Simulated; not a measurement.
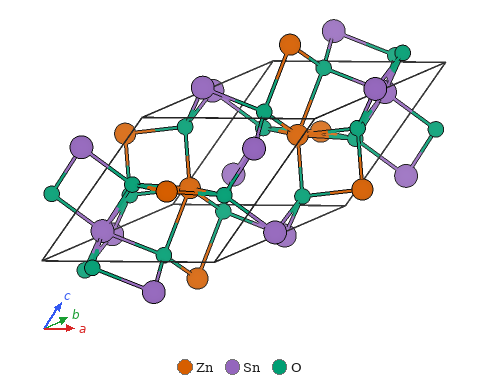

Ball-and-stick drawing of the structure, looking from a general direction. The frame is the simulation cell; atoms at its boundary are shown with their periodic copies. Atoms of adjacent cells appear where they bond to atoms in the box.

The calculation's input:
```yaml
crystal:
  lattice:
    - [2.6052347106, 1.5041329615, 4.8307690557]
    - [-2.6052347106, 1.5041329615, 4.8307690557]
    - [0.0, -3.0082659229, 4.8307690557]
  atoms:
    - { symbol: Zn, position: [0.3663585559, 0.3663585559, 0.3663585559] }
    - { symbol: Zn, position: [0.6336414441, 0.6336414441, 0.6336414441] }
    - { symbol: Sn, position: [0.1501688642, 0.1501688642, 0.1501688642] }
    - { symbol: Sn, position: [0.8498311358, 0.8498311358, 0.8498311358] }
    - { symbol: O, position: [0.0505505874, 0.4454694453, 0.7597792595] }
    - { symbol: O, position: [0.7597792595, 0.0505505874, 0.4454694453] }
    - { symbol: O, position: [0.4454694453, 0.7597792595, 0.0505505874] }
    - { symbol: O, position: [0.9494494126, 0.5545305547, 0.2402207405] }
    - { symbol: O, position: [0.5545305547, 0.2402207405, 0.9494494126] }
    - { symbol: O, position: [0.2402207405, 0.9494494126, 0.5545305547] }
basis:
  ecutwfc: 420
kpoints:
  mp_grid: { grid: [6, 6, 6] }
hamiltonian:
  xc: pbe
scf:
  occupations: { method: gaussian, width: 0.05 }
output:
  forces: true
  stress: true
  eigenvalues: true
```
Run as:
```sh
dft run input.yaml --threads 2 --pin off --max-ram 5120MiB --backend cpu --events-out ev --progress --plain --runs-dir out
```

The calculation used DFT PBE, scalar-relativistic, plane waves, PAW, with wavefunction cutoff 420 eV, k-grid 6×6×6, Gaussian smearing of 0.05 eV, no spin polarisation.

Classify it as metallic or gapped, with the value.

A semiconductor at this level, with a gap of 1.71 eV on the k-mesh (the true edges may lie between mesh points, so the gap can be somewhat smaller).

What pressure does the calculation give for this cell?

The computed pressure is 9.7 GPa (compressed: it would expand). The stress isn't hydrostatic: its largest component is 13.2 GPa in size.

Starting structure: a structure listed in the Materials Project. The cell was then strained or its atoms displaced on purpose. A calculation with the program used it as input.

At this level of theory the cell isn't at rest (compressed, at 10 GPa), so its distances can differ from those at equilibrium, the more so the softer the solid.

Cost: the PBE single point behind this (10 atoms in its input) needed 8.4 s of wall time on 2 threads of Intel Xeon at 2.7 GHz, with a peak memory of 0.55 GiB. The host was shared with other jobs. The program was a development build.
